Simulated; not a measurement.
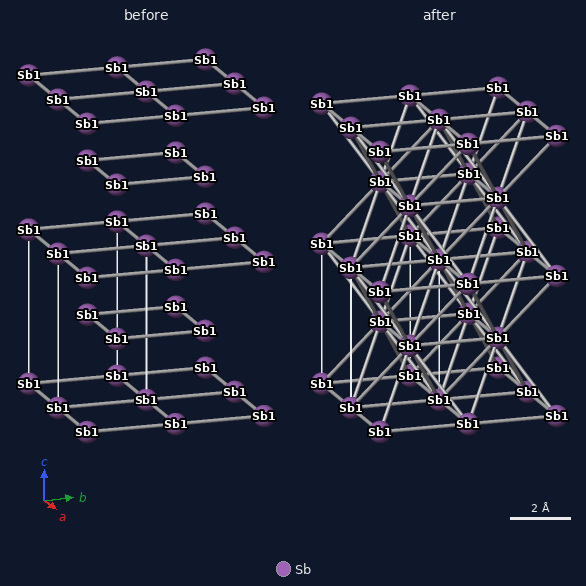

Left: a symmetric starting cell of Sb. Right: the same structure after one change, at the same scale. The picture is a ball-and-stick view of the conventional cell (2 times the calculation's cell), repeated 2 × 2 × 2 with one cell outlined, seen slightly off an axis. Lengths and directions refer to the drawn axes.

All numbers below come from DFT PBEsol, scalar-relativistic, plane waves, PAW. Settings: plane-wave cutoff 420 eV; k-point mesh 18 × 18 × 18; occupations gaussian; smearing width 0.1 eV; no spin polarisation.

Which change leads from the left to the right?

The cell is strained by −9.2 % along c and −0.2 % across it (volume −9.5 %), the atoms keeping their fractional coordinates. No relaxation follows. The starting cell wasn't computed here and needn't be at equilibrium, so pressure and forces aren't due to the change alone.

And its effect?

The pressure is 5.8 GPa (not all of it need come from the change, since the unchanged cell can be under pressure at this level too). The principal stresses (compression positive) are 6.0 GPa along c and 5.6 GPa across it. All forces vanish by symmetry. Some distances before and after: Sb–Sb 3.511 → 3.320 Å, Sb–Sb 3.153 → 3.148 Å. The space group stays I4/mmm (No. 139).

Cost: the PBEsol single point behind this needed 19 s of wall time on one thread (processor not recorded). The command was `dft run input.yaml --threads 1 --pin off --max-ram 1331MiB --backend cpu --events-out ev --progress --plain --runs-dir out`. The program was a development build.
